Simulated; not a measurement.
System: AlCu₃, space group Pmmn (No. 59).

Starting cell:
```yaml
crystal:
  lattice:
    - [-4.17564, 0.00000, 0.00000]
    - [0.00000, -5.11832, 0.00000]
    - [0.00000, 0.00000, 8.94544]
  atoms:
    - { symbol: Al, position: [0.00000, 0.00000, 0.08211] }
    - { symbol: Al, position: [0.00000, 0.00000, 0.58211] }
    - { symbol: Al, position: [0.50000, 0.50000, 0.91789] }
    - { symbol: Al, position: [0.50000, 0.50000, 0.41789] }
    - { symbol: Cu, position: [0.00000, 0.50000, 0.08404] }
    - { symbol: Cu, position: [0.00000, 0.50000, 0.58404] }
    - { symbol: Cu, position: [0.50000, 0.00000, 0.91596] }
    - { symbol: Cu, position: [0.50000, 0.00000, 0.41596] }
    - { symbol: Cu, position: [0.00000, 0.74898, 0.83195] }
    - { symbol: Cu, position: [0.00000, 0.74898, 0.33195] }
    - { symbol: Cu, position: [0.00000, 0.25102, 0.83195] }
    - { symbol: Cu, position: [0.00000, 0.25102, 0.33195] }
    - { symbol: Cu, position: [0.50000, 0.75102, 0.16805] }
    - { symbol: Cu, position: [0.50000, 0.75102, 0.66805] }
    - { symbol: Cu, position: [0.50000, 0.24898, 0.16805] }
    - { symbol: Cu, position: [0.50000, 0.24898, 0.66805] }
```

Computed with an electronic-structure code: rigid slide of a crystal across a plane by tilting cell vector c, one fault a cell, unrelaxed, by plane-wave density functional theory with PAW datasets, free energies less that of the undisturbed cell; scalar-relativistic. Level: PBEsol, no spin polarisation.

- wave cutoff: 420 eV
- k mesh: 9×8×5
- occupations: Gaussian
- smearing width: 0.15 eV
- k shift: (0, 0, 0) (mesh steps)
- start: relaxed
- height of the cut: 0 (fraction of cell vector c)
- slip vector: (1, -1) (multiples of cell vectors a and b)

The points at slip 0.6667 and 0.8333 follow from computed ones by symmetry.

What does the calculation give for the fault energy and shear traction against slip? The slip takes the values 0.0000, 0.0833, 0.1667, 0.2500, 0.3333, 0.5000, 0.6667, 0.8333.

The highest fault energy among the points, a lower bound to the barrier to rigid slip along this vector, is 17200 mJ/m² at slip 0.5; no local minimum, hence no metastable fault, shows among the points. The shear traction goes from 0 GPa at slip 0.0000 to −8 GPa at 0.8333, not monotonically, with a high of 101 GPa at 0.3333 and a low of −101 GPa at 0.6667.

```json
{"slip (fraction of the slip vector)": "0.0000", "fault energy (mJ/m²)": "0.0", "shear traction (GPa)": "0"}
{"slip (fraction of the slip vector)": "0.0833", "fault energy (mJ/m²)": "366.3", "shear traction (GPa)": "11"}
{"slip (fraction of the slip vector)": "0.1667", "fault energy (mJ/m²)": "887.8", "shear traction (GPa)": "8"}
{"slip (fraction of the slip vector)": "0.2500", "fault energy (mJ/m²)": "1585.7", "shear traction (GPa)": "26"}
{"slip (fraction of the slip vector)": "0.3333", "fault energy (mJ/m²)": "4821.5", "shear traction (GPa)": "101"}
{"slip (fraction of the slip vector)": "0.5000", "fault energy (mJ/m²)": "17189.6", "shear traction (GPa)": "0"}
{"slip (fraction of the slip vector)": "0.6667", "fault energy (mJ/m²)": "4821.5", "shear traction (GPa)": "-101"}
{"slip (fraction of the slip vector)": "0.8333", "fault energy (mJ/m²)": "887.8", "shear traction (GPa)": "-8"}
```

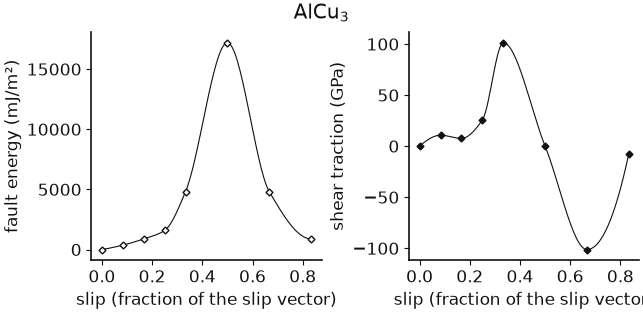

Limits of the calculation: atoms far too close at some points of the scan.

Run times: 6 of the runs behind this (PBEsol single point; inputs of 16 atoms) needed 1.8 to 3.7 min of wall time each (median 2.7 min), on 2 threads of Arm Neoverse V1 or Intel Xeon at 2.7 GHz. Launch command: `dft run input.yaml --threads 2 --pin off --max-ram 5120MiB --backend cpu --events-out ev --progress --plain --runs-dir out`. The hosts were shared, and the program was a development build.
